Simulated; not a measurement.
## A series of single points on AlNi3

System: AlNi3 (Immm, 4 atoms in the cell).
Method: DFT PBEsol, scalar-relativistic, plane waves, PAW, no spin polarisation.

The 6 runs differ only in the geometry, by a strain of the cell at fixed fractional positions. Against run 4, the strain is εyy = −0.01 η, εyz = η and εzz = −0.01 η. The structure derives from a Materials Project entry.

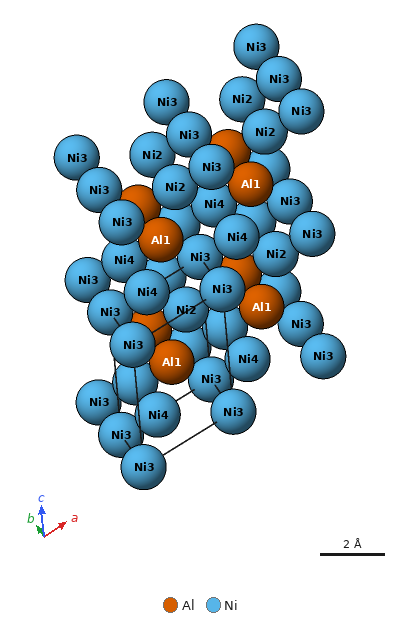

Figure 1. The structure of run 4 (spheres-only view of the reduced cell, repeated 2 × 2 × 2, seen slightly off an axis; atoms are numbered from 1 in the order of the input).

### Input of run 4
```yaml
crystal:
  lattice:
    - [0.0, 2.8333879547, 2.8333879547]
    - [2.7984078565, 0.0349800982, 2.7984078565]
    - [2.7984078565, 2.7984078565, 0.0349800982]
  atoms:
    - { symbol: Al, position: [0.5, 0.5, 0.5] }
    - { symbol: Ni, position: [0.25, 0.25, 0.25] }
    - { symbol: Ni, position: [0.0, 0.0, 0.0] }
    - { symbol: Ni, position: [0.75, 0.75, 0.75] }
basis:
  ecutwfc: 420
kpoints:
  mp_grid: { grid: [14, 14, 14] }
hamiltonian:
  xc: pbesol
scf:
  occupations: { method: gaussian, width: 0.15 }
output:
  forces: true
  stress: true
  eigenvalues: true
```

Command:
```bash
dft run input.yaml --threads 1 --pin off --max-ram 2560MiB --backend cpu --events-out ev --progress --plain --runs-dir out
```

Run 3 differs from it as follows:
```diff
-    - [0.0, 2.8333879547, 2.8333879547]
-    - [2.7984078565, 0.0349800982, 2.7984078565]
-    - [2.7984078565, 2.7984078565, 0.0349800982]
+    - [0.0, 2.8123998958, 2.8123998958]
+    - [2.7984078565, 0.0139920393, 2.7984078565]
+    - [2.7984078565, 2.7984078565, 0.0139920393]
```

### Results, with one run withheld

```tsv
run	strain parameter η (%)	free energy per atom, from the lowest run given (meV)	pressure (GPa)
1	−3.2505	8.30	0.41
2	−1.0002	0.00	0.06
3	−0.7501	?	?
4	0.0000	3.16	0.19
5	0.2500	4.61	0.25
6	0.5001	6.33	0.33
```

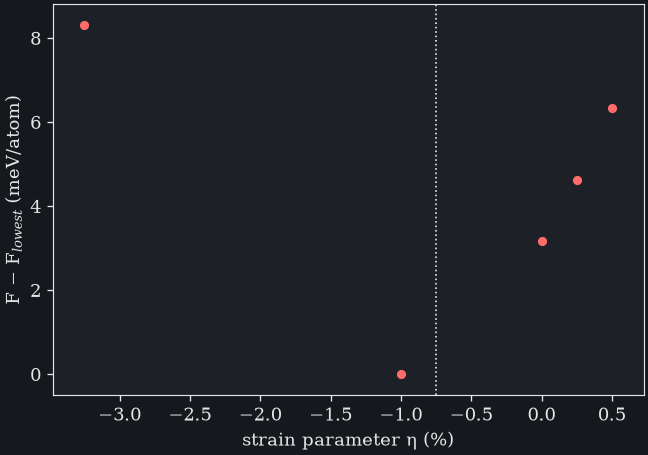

Figure 2. Free energy per atom of the runs given; the dotted line marks run 3.

Estimate the energy of run 3 from the others.

A cubic polynomial in the coordinate, fitted to the 5 runs given, misses them by under 0.01 meV per atom. With x = η + 0.7001, it reads F = 0.50341 + 2.3114 x + 2.1143 x² + 0.0036782 x³ (meV per atom). At run 3 it gives 0.39 meV per atom, and the run itself gives 0.40. The fit has its minimum at η = −1.2475 %.

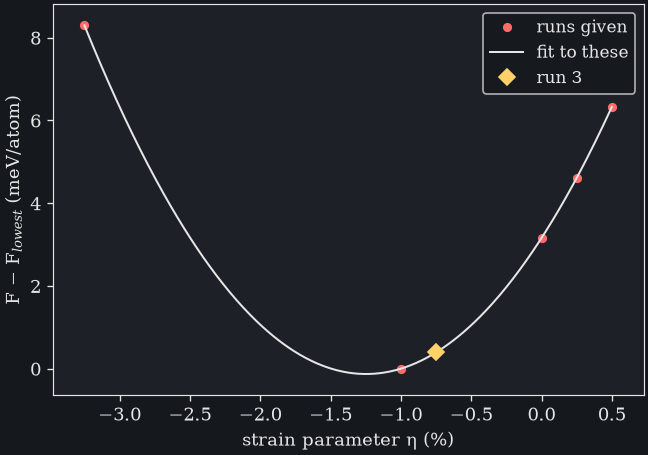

Figure 3. The fit and the withheld run.

### Output, shortened to warnings, some set-up lines, iterations and results (run 3)
```
Basis set: ecut = 420 eV, 873 PW (Γ), exchange–correlation on 54×54×54 points (8 copies of the dense FFT grid, shifted against one another)
Symmetry: 8 space group operations
k-points: 428 of 2744
Initial density: superposition of atomic densities (neutral atoms: chi_scale 0, normalization atom), corrected by the library's trained network
[...]
SCF iter   1: F=—  HF=-17941.043127 eV  |F-HF|=—  |Δ(HF+E_count)|=         —  Δρ=2.89e-2  dr2=2.36e-1  ethr=1.77e-3  ⟨swp⟩=5.2  Hψ=49552  notcnv=0
SCF iter   2: F=—  HF=-17941.016586 eV  |F-HF|=—  |Δ(HF+E_count)|=   2.65e-2  Δρ=8.12e-3  dr2=2.45e-2  ethr=4.15e-4  ⟨swp⟩=2.0  Hψ=20407  notcnv=0  defer=470
SCF iter   3: F=—  HF=-17941.014132 eV  |F-HF|=—  |Δ(HF+E_count)|=   2.45e-3  Δρ=2.10e-3  dr2=2.14e-3  ethr=4.30e-5  ⟨swp⟩=1.2  Hψ=14574  notcnv=0  defer=472
SCF iter   4: F=—  HF=-17941.013829 eV  |F-HF|=—  |Δ(HF+E_count)|=   3.03e-4  Δρ=3.97e-4  dr2=3.49e-5  ethr=3.76e-6  ⟨swp⟩=2.2  Hψ=23006  notcnv=0  defer=472
SCF iter   5: F=—  HF=-17941.013854 eV  |F-HF|=—  |Δ(HF+E_count)|=   2.53e-5  Δρ=1.82e-4  dr2=7.08e-6  ethr=6.12e-8  ⟨swp⟩=2.0  Hψ=23011  notcnv=0  defer=472
SCF iter   6: F=—  HF=-17941.013853 eV  |F-HF|=—  |Δ(HF+E_count)|=   1.39e-6  Δρ=5.66e-5  dr2=1.54e-6  ethr=1.24e-8  ⟨swp⟩=1.6  Hψ=18256  notcnv=0  defer=472
SCF iter   7: F=-17941.013853 eV  HF=-17941.013853 eV  |F-HF|=6.28e-8  |Δ(HF+E_count)|=   1.40e-7  Δρ=1.22e-5  dr2=7.55e-8  ethr=1.75e-10  ⟨swp⟩=6.9  Hψ=63567  notcnv=0
SCF 1 converged in 7 iterations: F = -17941.013853 eV  dr2 = 7.55e-8
SCF converged after 7 iterations
Free energy (F): -17941.013853 eV
Harris-Foulkes:  -17941.013853 eV  (|F-HF|=6.28e-8)
Internal energy: -17940.982091 eV  (E = F + TS)
E sigma→0 (E₀):  -17940.997972 eV
Entropy (-TS):   -0.031762 eV (-7.940 meV/atom)
Fermi energy:    16.374040 eV
--- Per-component energies (eV) ---
  E_band       = -901.643864
  E_kinetic    = 881.301817
  E_local      = -11840.527308  (includes V_loc(G=0)·N_el)
  E_nonlocal   = 1925.348476
  E_hartree    = 5039.165064
  E_xc         = -295.642975
  E_vxc        = -360.811231  (∫ρ·V_xc dr)
  E_paw        = -5245.677810  (= ΣΔE_a)
  E_vpaw       = -1585.299412  (= ΣTr[D̂ρ^β])
  E_aug_tail   = 0.001457  (compensation charges beyond the density's cutoff)
  E_ewald      = -8405.561817
  E_core_change = 0.611006  (= ΣΔE_core)
  E_smearing   = -0.031762  (= −TS)
  E_closure    = 0.000000  (closes the sum)
  Σ components = -17941.013853   (vs F -17941.013853, Δ=0.00e0)
--- Forces (eV/Å), atoms counted from 1 ---
  atom   1  Al     0.00000000     0.00000000     0.00000000
  atom   2  Ni    -0.01123685    -0.00000000    -0.00000000
  atom   3  Ni    -0.00000000     0.00000000    -0.00000000
  atom   4  Ni     0.01123685     0.00000000     0.00000000
  max |Σ_I F_I| component: 3.47e-18 eV/Å
--- Stress (GPa, compression-positive) ---
        0.083399       0.000000       0.000000
        0.000000       0.068909      -1.541360
        0.000000      -1.541360       0.068909
  P = ⅓ Tr σ = 0.0737 GPa (0.737 kbar)
```

Notes: The run has no spin polarisation, so a magnetic state may lie lower.

Cost: 6 timed runs behind this (PBEsol single point; inputs of 4 atoms) took 15 to 16 s of wall time each (median 15 s), on one thread of Intel Xeon 6975P-C (Granite Rapids). The hosts were shared with other jobs. The program was a development build.
